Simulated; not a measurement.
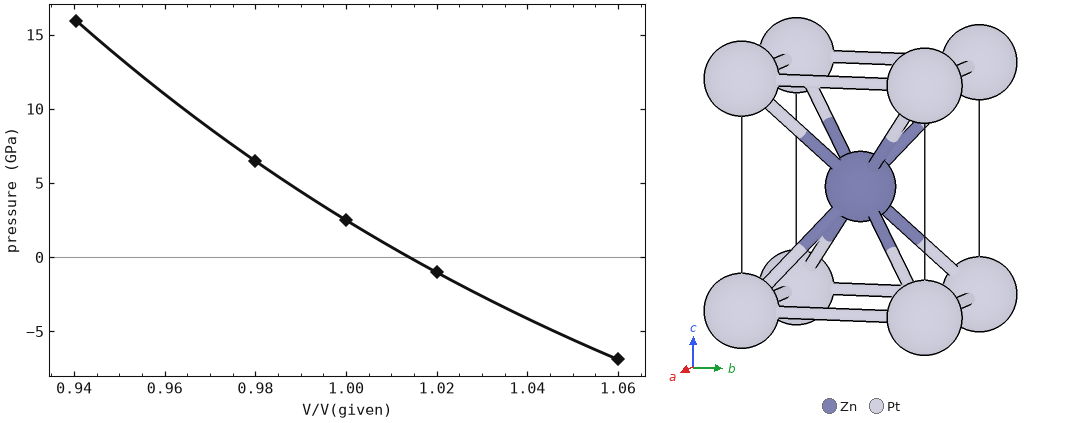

Plotted: pressure against V/V(given) for ZnPt, space group P4/mmm (No. 123). The conventional cell is drawn beside the plot.

Starting cell:
```
Zn Pt
1.0
     2.86400    0.00000    0.00000
     0.00000    2.86400    0.00000
     0.00000    0.00000    3.51000
Zn Pt
1 1
Cartesian
  1.4320 1.4320 1.7550
  0.0000 0.0000 0.0000
```

Computed with an electronic-structure code: periodic Kohn-Sham DFT of a crystal at fixed atoms, scaled to the stated factor times the given cell; pressure positive in compression. Level: PBE.

| setting | value |
| --- | --- |
| method | frozen-core PAW |
| relativity | scalar |
| k mesh | 11×11×9 |
| occupations | Fermi–Dirac |
| smearing width | 0.05 eV |
| wave cutoff | 420 eV |
| PAW set | soft_2 |

V(given) is 14.40 Å³/atom.

From this curve and the settings, what does the calculation give for the largest field gradient Vzz at the same points?

The largest field gradient Vzz falls from 18.609 1e21 V/m² at V/V(given) 0.941 to 15.169 1e21 V/m² at 1.060.

```json
{"V/V(given)": "0.941", "largest field gradient Vzz (1e21 V/m²)": "18.609"}
{"V/V(given)": "0.980", "largest field gradient Vzz (1e21 V/m²)": "17.330"}
{"V/V(given)": "1.000", "largest field gradient Vzz (1e21 V/m²)": "16.726"}
{"V/V(given)": "1.020", "largest field gradient Vzz (1e21 V/m²)": "16.176"}
{"V/V(given)": "1.060", "largest field gradient Vzz (1e21 V/m²)": "15.169"}
```

Caveats: field gradient without spin-orbit coupling on heavy atoms; no gap: field gradients move with the k mesh; no spin-orbit coupling on heavy atoms; shape and atomic fractions are frozen while scaling, which makes layered, chain and framework solids too stiff.

Run times: 5 timed runs behind this (inputs of 2 atoms) needed 4.6 to 21 s of wall time each (median 5.6 s), on one thread (processor not recorded). Launch command: `dft run input.yaml --threads 1 --pin off --max-ram 2048MiB --backend cpu --events-out ev --progress --plain --runs-dir out`. The program was a development build.
